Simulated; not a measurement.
A series of calculations on BaHg

### Relaxation

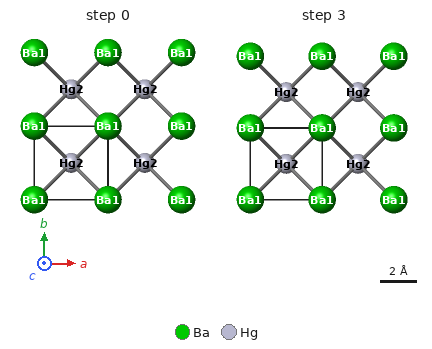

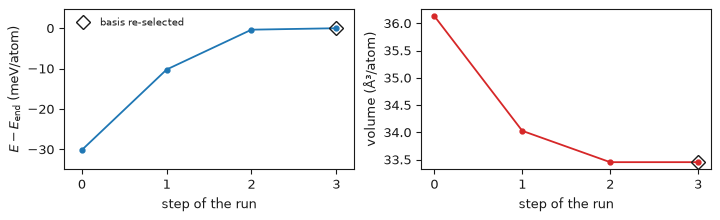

First and last geometry of a relaxation of a crystal of BaHg (set up in Pm-3m), with the history of the run. The picture is a ball-and-stick view of the cell of the calculation, repeated 2 × 2 × 1 with one cell outlined, seen along the c axis.

Case: relaxed at 3 GPa.

Method: DFT PBE, scalar-relativistic, plane waves, PAW.

Input
```yaml
crystal:
  lattice:
    - [4.1652750573, 0.0, 0.0]
    - [0.0, 4.1652750573, 0.0]
    - [0.0, 0.0, 4.1652750573]
  atoms:
    - { symbol: Ba, position: [0.0, 0.0, 0.0] }
    - { symbol: Hg, position: [0.5, 0.5, 0.5] }
basis:
  ecutwfc: 420
kpoints:
  mp_grid: { grid: [10, 10, 10] }
hamiltonian:
  xc: pbe
scf:
  occupations: { method: gaussian, width: 0.1 }
output:
  forces: true
  stress: true
  eigenvalues: true
relax:
  adjacent_minimum: "off"
  f_tol: 0.008
  max_steps: 50
  cell: { stress_tol: 0.08, p_target: 3.0 }
```

Question: Did the run converge, and what did it change?

Answer: It converged. The atoms keep their places relative to the cell (all moves are under 0.005 Å). The volume changes by −7.4 %, with a = b = c 4.165 → 4.060 Å (−2.5 %). Among the contacts that change: Ba1–Hg2 3.607 → 3.516 Å. The space group stays Pm-3m (No. 221). The energy rises by 30.1 meV per atom in 2 accepted moves (3 points after the start). With the target pressure of 3 GPa, the enthalpy E + pV changes by −20.0 meV per atom. All forces vanish by symmetry, so only the cell relaxes. The pressure goes from 0.69 to 3.07 GPa. At 1 point the geometry stayed and the basis and grid were re-selected for the new cell (energy shift of 0.4 meV per atom at most each time). The run took of the order of 23 core-seconds on a shared host.

```json
{"step": "0", "E − E(0), meV/atom": "0.00", "pressure, GPa": "0.69", "volume, Å³/atom": "36.133", "note": ""}
{"step": "1", "E − E(0), meV/atom": "19.92", "pressure, GPa": "2.47", "volume, Å³/atom": "34.028", "note": ""}
{"step": "2", "E − E(0), meV/atom": "29.78", "pressure, GPa": "3.07", "volume, Å³/atom": "33.453", "note": ""}
{"step": "3", "E − E(0), meV/atom": "30.14", "pressure, GPa": "3.07", "volume, Å³/atom": "33.453", "note": "same geometry, new basis"}
```

### Relaxation

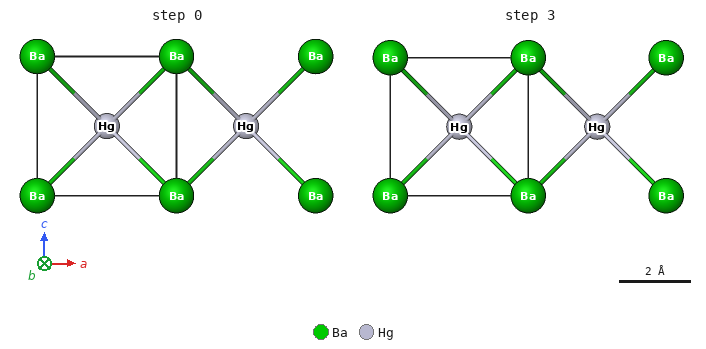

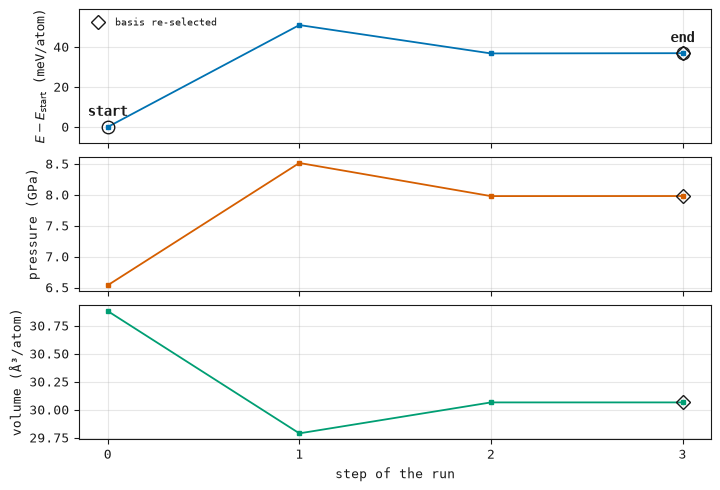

First and last geometry of a relaxation of crystalline BaHg (set up in Pm-3m), with the history of the run. The picture is a ball-and-stick view of the cell of the calculation, repeated 2 × 1 × 1 with one cell outlined, seen along the b axis.

Case: relaxed at 8 GPa.

Computed with an electronic-structure code, DFT PBE, scalar-relativistic, plane waves, PAW. (plane-wave cutoff 420 eV; k-point mesh 10 × 10 × 10; occupations gaussian; smearing width 0.1 eV; target pressure 8 GPa; no spin polarisation; cell and atoms relaxed; force threshold 0.008 eV/Å; at most 50 steps)

Did the run converge, and what did it change?

Answer. It converged. Over 2 accepted moves (3 points after the start) the energy rises by 36.9 meV per atom. With the target pressure of 8 GPa, the enthalpy E + pV changes by −3.9 meV per atom. All forces vanish by symmetry, so only the cell relaxes. The pressure goes from 6.54 to 7.98 GPa. The SCF was repeated once at an unchanged geometry on a basis and grid sized afresh for the cell, which shifted the energy by 0.1 meV per atom at most. The atoms keep their places relative to the cell (all moves are under 0.005 Å). Cell: a = b = c 3.953 → 3.918 Å (−0.9 %). Volume −2.6 %. Near-neighbour distances that change, for instance: Ba–Hg 3.423 → 3.393 Å. The space group stays Pm-3m (No. 221). The run took about 20 core-seconds on a shared host.

### Series

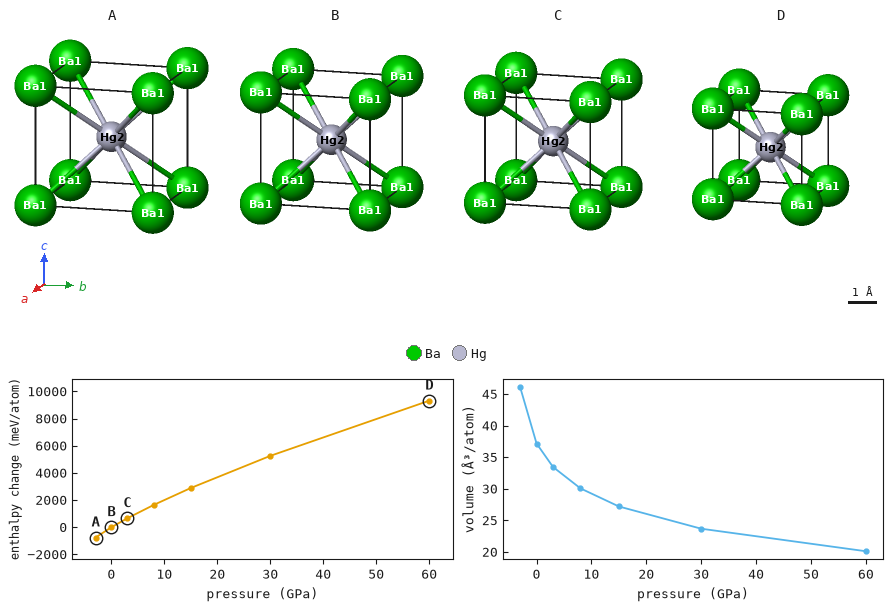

Members of a series of calculations on a crystal of BaHg (set up in Pm-3m), marked on the first curve. Style: ball-and-stick. Shown: the cell of the calculation, slightly off an axis.

The calculation used an electronic-structure code, DFT PBE, scalar-relativistic, plane waves, PAW. Settings: plane-wave cutoff 420 eV; occupations gaussian; smearing width 0.1 eV; no spin polarisation. The k-mesh is chosen for each cell (10×10×10, 12×12×12).

Describe the series.

The structure is relaxed at several pressures. A (pressure −3.0 GPa): enthalpy change −761 meV/atom, volume 46.12 Å³ per atom. B (pressure 0.0 GPa): enthalpy change 0.0 meV/atom, volume 37.17 Å³ per atom. C (pressure 3.0 GPa): enthalpy change 659 meV/atom, volume 33.45 Å³ per atom. D (pressure 60.0 GPa): enthalpy change 9321 meV/atom, volume 20.12 Å³ per atom. The rest compares A with D. Cell: a = b = c 4.518 → 3.427 Å (−24.2 %). Volume −56.4 %. Among the bonded contacts that change: Ba–Hg 3.913 → 2.967 Å.
